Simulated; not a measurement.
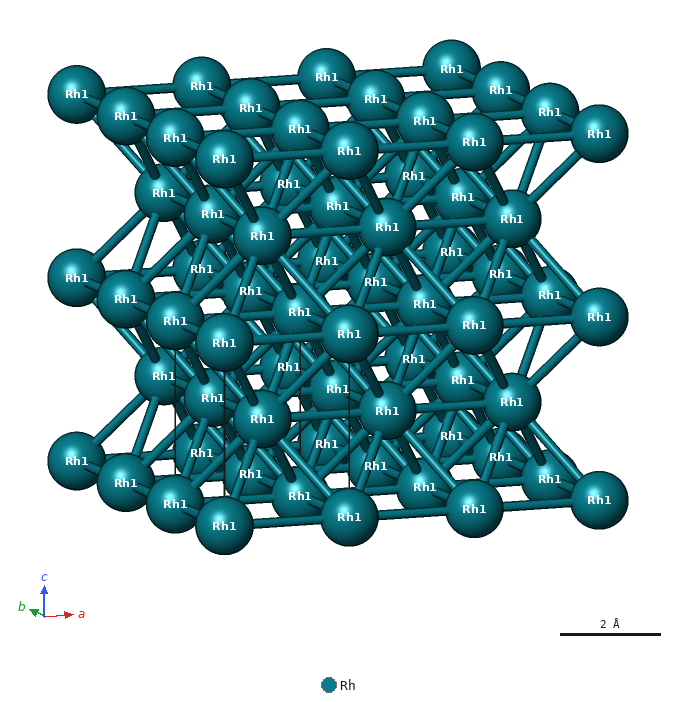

The structure as given in the input (ball-and-stick view of the cell 2 times as large as that of the calculation, set on its symmetry axes, repeated 3 × 3 × 2, seen slightly off an axis; atoms are numbered from 1 in the order of the input).

## Rh: a failed or faulty run and its cure

System: Rh (1 atom in the cell).
Method of run A: DFT, LDA, plane waves, PAW, no spin polarisation.

The structure derives from an entry of the Crystallography Open Database. Some settings of this run were made unusual or wrong on purpose. Text and figures count atoms from 1; the logs count them from 0 in places.

### Input file, run A
```yaml
crystal:
  lattice:
    - [0.0, 1.90155, 1.90155]
    - [1.863519, 0.0, 1.90155]
    - [1.863519, 1.90155, 0.0]
  atoms:
    - { symbol: Rh, position: [0.0, 0.0, 0.0] }
basis:
  ecutwfc: 420
kpoints:
  mp_grid: { grid: [1, 1, 1] }
hamiltonian:
  xc: lda
scf:
  occupations: { method: gaussian, width: 0.15 }
  max_iter: 100
output:
  forces: true
  eigenvalues: true
  stress: true
```

Command:
```bash
dft run input.yaml --threads 1 --pin off --max-ram 2560MiB --backend cpu --events-out ev --progress --plain --runs-dir out
```

Hardware: 1 thread of AMD EPYC (Zen 3), 189 GiB of memory available, shared host.

### Output, shortened to warnings, some set-up lines, iterations and results (run A)
```
Basis set: ecut = 420 eV, 275 PW (Γ)
Symmetry: 16 space group operations
k-points: 1
Initial density: superposition of atomic densities (neutral atoms: chi_scale 0, normalization atom), corrected by the library's trained network
[...]
SCF iter   1: F=—  HF=-6284.333007 eV  |F-HF|=—  |Δ(HF+E_count)|=         —  Δρ=2.89e-1  dr2=1.98e0  ethr=1.77e-3  ⟨swp⟩=4.0  Hψ=63  notcnv=0
SCF iter   2: F=—  HF=-6284.064195 eV  |F-HF|=—  |Δ(HF+E_count)|=   2.69e-1  Δρ=2.40e-1  dr2=1.62e0  ethr=1.77e-3  ⟨swp⟩=2.0  Hψ=33  notcnv=0
SCF iter   3: F=—  HF=-6283.948267 eV  |F-HF|=—  |Δ(HF+E_count)|=   1.16e-1  Δρ=1.62e-1  dr2=7.34e-1  ethr=1.77e-3  ⟨swp⟩=3.0  Hψ=25  notcnv=0
SCF iter   4: F=—  HF=-6283.845916 eV  |F-HF|=—  |Δ(HF+E_count)|=   1.02e-1  Δρ=8.49e-2  dr2=2.13e-1  ethr=1.77e-3  ⟨swp⟩=1.0  Hψ=21  notcnv=0
SCF iter   5: F=—  HF=-6283.828175 eV  |F-HF|=—  |Δ(HF+E_count)|=   1.77e-2  Δρ=2.25e-2  dr2=1.52e-2  ethr=1.26e-3  ⟨swp⟩=1.0  Hψ=13  notcnv=0
SCF iter   6: F=—  HF=-6283.827246 eV  |F-HF|=—  |Δ(HF+E_count)|=   9.29e-4  Δρ=3.08e-3  dr2=2.58e-4  ethr=8.95e-5  ⟨swp⟩=1.0  Hψ=13  notcnv=0
SCF iter   7: F=—  HF=-6283.827240 eV  |F-HF|=—  |Δ(HF+E_count)|=   5.68e-6  Δρ=7.39e-4  dr2=1.46e-5  ethr=1.52e-6  ⟨swp⟩=1.0  Hψ=13  notcnv=0
SCF iter   8: F=—  HF=-6283.827239 eV  |F-HF|=—  |Δ(HF+E_count)|=   1.23e-6  Δρ=1.81e-4  dr2=9.29e-7  ethr=8.56e-8  ⟨swp⟩=1.0  Hψ=13  notcnv=0
SCF iter   9: F=-6283.827239 eV  HF=-6283.827239 eV  |F-HF|=4.48e-8  |Δ(HF+E_count)|=   2.48e-8  Δρ=5.79e-5  dr2=9.98e-8  ethr=5.88e-10  ⟨swp⟩=3.0  Hψ=48  notcnv=0
SCF 1 converged in 9 iterations: F = -6283.827239 eV  dr2 = 9.98e-8
SCF converged after 9 iterations
Free energy (F): -6283.827239 eV
Harris-Foulkes:  -6283.827239 eV  (|F-HF|=4.48e-8)
Internal energy: -6283.694805 eV  (E = F + TS)
E sigma→0 (E₀):  -6283.761022 eV
Entropy (-TS):   -0.132434 eV (-132.434 meV/atom)
Fermi energy:    21.104320 eV
--- Per-component energies (eV) ---
  E_band       = -89.597159
  E_kinetic    = 562.165875
  E_local      = -1535.999002  (includes V_loc(G=0)·N_el)
  E_nonlocal   = 362.661909
  E_hartree    = 537.173804
  E_xc         = -221.011311
  E_vxc        = -278.674917  (∫ρ·V_xc dr)
  E_paw        = -3463.907896  (= ΣΔE_a)
  E_vpaw       = -274.098472  (= ΣTr[D̂ρ^β])
  E_aug_tail   = 0.000732  (compensation charges beyond the density's cutoff)
  E_ewald      = -2525.401399
  E_core_change = 0.622482  (= ΣΔE_core)
  E_smearing   = -0.132434  (= −TS)
  E_closure    = -0.000000  (closes the sum)
  Σ components = -6283.827239   (vs F -6283.827239, Δ=0.00e0)
--- Forces (eV/Å), atoms counted from 1 ---
  atom   1  Rh     0.00000000     0.00000000     0.00000000
  max |Σ_I F_I| component: 3.23e-27 eV/Å
--- Stress (GPa, compression-positive) ---
       20.513166      -0.000000       0.000000
       -0.000000      24.514687       0.000000
        0.000000      -0.000000      24.514687
  P = ⅓ Tr σ = 23.1808 GPa (231.808 kbar)
```

Q: What should be changed in this input?

A: This input holds a deliberate fault: one k-point for a small cell (`kpoints.mp_grid.grid`). One point cannot sample the zone of a small cell. The run converged all the same; its numbers are those of the faulty input and shouldn't be used.

A run of the same system that converges differs from this input as follows (lines with − go, lines with + come):
```diff
-  mp_grid: { grid: [1, 1, 1] }
+  mp_grid: { grid: [22, 22, 22] }
-  max_iter: 100
```

### Output, shortened to warnings, some set-up lines, iterations and results (run B)
```
Basis set: ecut = 420 eV, 275 PW (Γ)
Symmetry: 16 space group operations
k-points: 834 of 10648
Initial density: superposition of atomic densities (neutral atoms: chi_scale 0, normalization atom), corrected by the library's trained network
[...]
SCF iter   1: F=—  HF=-6278.651299 eV  |F-HF|=—  |Δ(HF+E_count)|=         —  Δρ=1.07e-2  dr2=8.85e-3  ethr=1.77e-3  ⟨swp⟩=4.6  Hψ=58485  notcnv=0
SCF iter   2: F=—  HF=-6278.649000 eV  |F-HF|=—  |Δ(HF+E_count)|=   2.30e-3  Δρ=4.83e-3  dr2=1.16e-3  ethr=5.21e-5  ⟨swp⟩=2.5  Hψ=21787  notcnv=0
SCF iter   3: F=—  HF=-6278.648711 eV  |F-HF|=—  |Δ(HF+E_count)|=   2.89e-4  Δρ=2.42e-3  dr2=1.37e-4  ethr=6.85e-6  ⟨swp⟩=2.6  Hψ=16561  notcnv=0
SCF iter   4: F=—  HF=-6278.648686 eV  |F-HF|=—  |Δ(HF+E_count)|=   2.57e-5  Δρ=1.19e-4  dr2=4.32e-7  ethr=8.07e-7  ⟨swp⟩=2.0  Hψ=11576  notcnv=0
SCF iter   5: F=—  HF=-6278.648687 eV  |F-HF|=—  |Δ(HF+E_count)|=   9.27e-7  Δρ=4.11e-5  dr2=4.84e-8  ethr=2.54e-9  ⟨swp⟩=2.5  Hψ=16868  notcnv=0
SCF iter   6: F=-6278.648687 eV  HF=-6278.648687 eV  |F-HF|=8.32e-10  |Δ(HF+E_count)|=   1.38e-8  Δρ=7.75e-6  dr2=1.56e-9  ethr=2.85e-10  ⟨swp⟩=2.9  Hψ=39128  notcnv=0
SCF 1 converged in 6 iterations: F = -6278.648687 eV  dr2 = 1.56e-9
SCF converged after 6 iterations
Free energy (F): -6278.648687 eV
Harris-Foulkes:  -6278.648687 eV  (|F-HF|=8.32e-10)
Internal energy: -6278.634209 eV  (E = F + TS)
E sigma→0 (E₀):  -6278.641448 eV
Entropy (-TS):   -0.014478 eV (-14.478 meV/atom)
Fermi energy:    22.645484 eV
--- Per-component energies (eV) ---
  E_band       = -81.538217
  E_kinetic    = 574.031336
  E_local      = -1543.475825  (includes V_loc(G=0)·N_el)
  E_nonlocal   = 360.188781
  E_hartree    = 540.135873
  E_xc         = -220.933951
  E_vxc        = -278.576301  (∫ρ·V_xc dr)
  E_paw        = -3463.802235  (= ΣΔE_a)
  E_vpaw       = -273.979414  (= ΣTr[D̂ρ^β])
  E_aug_tail   = 0.000730  (compensation charges beyond the density's cutoff)
  E_ewald      = -2525.401399
  E_core_change = 0.622482  (= ΣΔE_core)
  E_smearing   = -0.014478  (= −TS)
  E_closure    = -0.000000  (closes the sum)
  Σ components = -6278.648687   (vs F -6278.648687, Δ=0.00e0)
--- Forces (eV/Å), atoms counted from 1 ---
  atom   1  Rh     0.00000000     0.00000000     0.00000000
  max |Σ_I F_I| component: 9.86e-32 eV/Å
--- Stress (GPa, compression-positive) ---
       -2.163322       0.000000       0.000000
        0.000000      -7.329108      -0.000000
        0.000000       0.000000      -7.329108
  P = ⅓ Tr σ = -5.6072 GPa (-56.072 kbar)
```

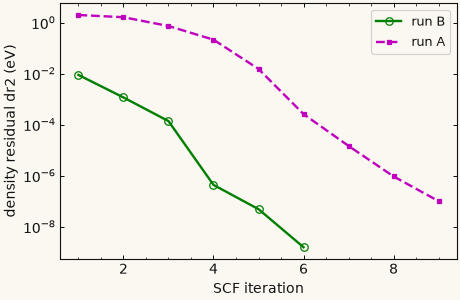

Convergence of the two runs: density residual dr2 against the SCF iteration. Run B takes 6 iterations in all, and run A takes 9.

### The two runs side by side

| quantity | run A | run B |
| --- | --- | --- |
| outcome | converged | converged |
| free energy per atom (eV) | −6283.8272 | −6278.6487 |
| energy per atom, smearing taken to zero (eV) | −6283.7610 | −6278.6414 |
| gap on the mesh (eV) | 0.00 | 0.00 |
| pressure (GPa) | 23.18 | −5.61 |
| largest force (eV/Å) | 0.000 | 0.000 |
| SCF iterations | 9 | 6 |
| irreducible k-points | 1 | 834 |
| plane waves at Γ | 275 | 275 |
| wall time (shared host) | 0.82 s | 19 s |

The free energy of run B is 5178.6 meV per atom higher, which comes mainly from the change of mesh; a solver setting shouldn't move a converged energy. The pressure goes from 23.18 to −5.61 GPa. The SCF takes 6 iterations against 9. The irreducible k-points go from 1 to 834.
